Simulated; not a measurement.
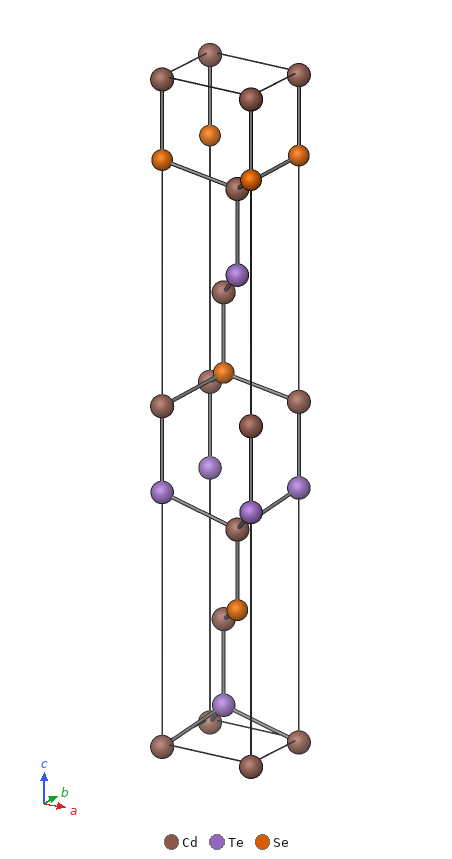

Crystal structure, ball-and-stick style, seen slightly off an axis. One conventional unit cell is framed, with atoms on its boundary repeated. Cell: a = 4.49 Å, b = 4.49 Å, c = 21.99 Å, α = 90.00°, β = 90.00°, γ = 120.00°.

The model was built from a structure listed in the Materials Project. Earlier steps of the study may have refined or changed the cell and positions. The program was used for an electronic-structure calculation on it.

What can be read from this drawing?

Its composition is Cd2TeSe. Space group R3m (No. 160), lattice rhombohedral (trigonal R). The cell has 12 atoms, namely 6 Cd, 3 Te, 3 Se. Te bonds to four Cd in a tetrahedral arrangement at about 2.8 Å. Se is coordinated by four Cd in a tetrahedral arrangement at about 2.7 Å. Cd takes two kinds of site: 3a with three Te and one Se in a tetrahedral arrangement (about 2.8 Å to Te, 2.7 Å to Se); 3a with three Se and one Te in a tetrahedral arrangement (about 2.7 Å to Se, 2.8 Å to Te). The bonds build a three-dimensional framework.

Level of theory: DFT r2SCAN, scalar-relativistic, plane waves, PAW. Settings were plane-wave cutoff 500 eV, k-points about 0.18 Å⁻¹ apart, Gaussian smearing of 0.02 eV, no spin polarisation.

What does the calculation say: metal or gapped?

A semiconductor at this level, with a gap of 0.65 eV, direct.

List the Bader charges.

Cd +0.65 to +0.79 e; Te -0.61 e; Se -0.82 e.

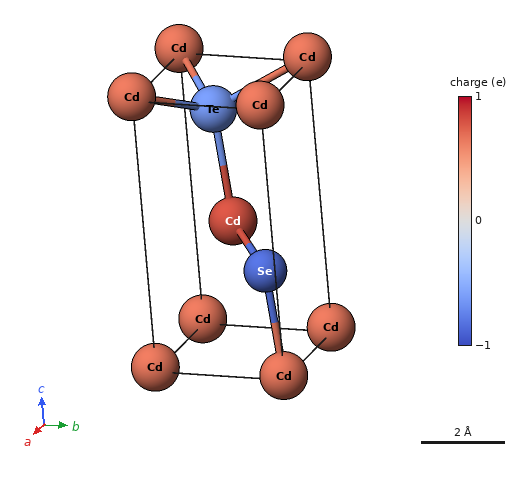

The atoms coloured by those charges. The run's cell of 4 atoms is drawn in a reduced setting, so axes and origin can differ from the first picture.

Can this geometry be taken as optimised?

Yes. All forces vanish to within 0.01 eV/Å. The pressure is 0.0 GPa, close to zero.

Cost: the r2SCAN single point behind this (4 atoms in its input) took 7.2 min of wall time on one thread (processor not recorded). Launch command: `dft run input.yaml --threads 1 --pin off --max-ram 2560MiB --backend cpu --events-out ev --progress --plain --runs-dir out`. The program was a development build.
